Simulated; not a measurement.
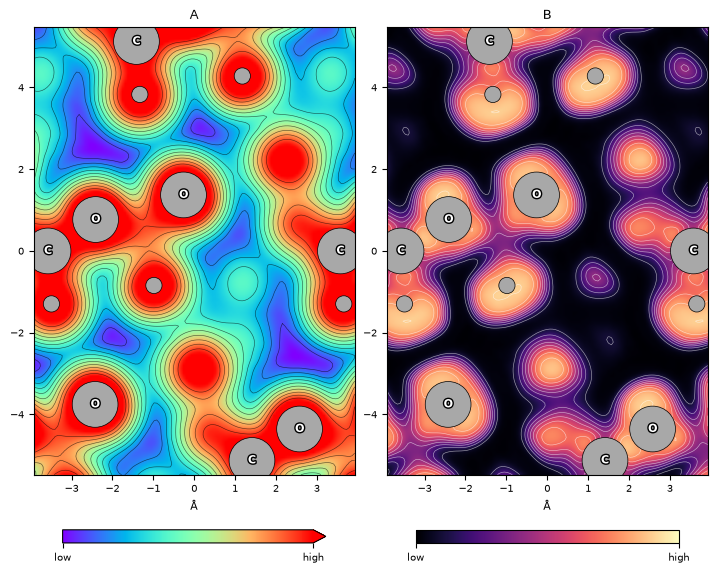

CO₂: 2 fields on the (111) plane of the conventional cell, with unlabelled colour scales. Grey discs cover the atomic cores.

Space group I-42d; a cell that goes back to a database of computed crystals (as listed there, or changed since), not necessarily the ambient phase.

Method: Kohn-Sham DFT of a periodic cell, PBE with D4, built-in PAW.

The panels show electron localisation function and valence pseudo-density in some order. Assign them.

Answer. Panel A: valence pseudo-density. Panel B: electron localisation function. From the grid: C–O (1.40 Å): ρ is about 2.2 e/Å³ halfway; the ELF peaks at about 0.85 between the atoms, as expected for a polar covalent bond.

The PBE+D4 cell relaxation behind this (6 atoms in its input) needed 14 s of wall time on 2 threads of Intel Xeon 6975P-C (Granite Rapids), with a peak memory of 0.43 GiB. The host was shared with other jobs. The program was a development build.
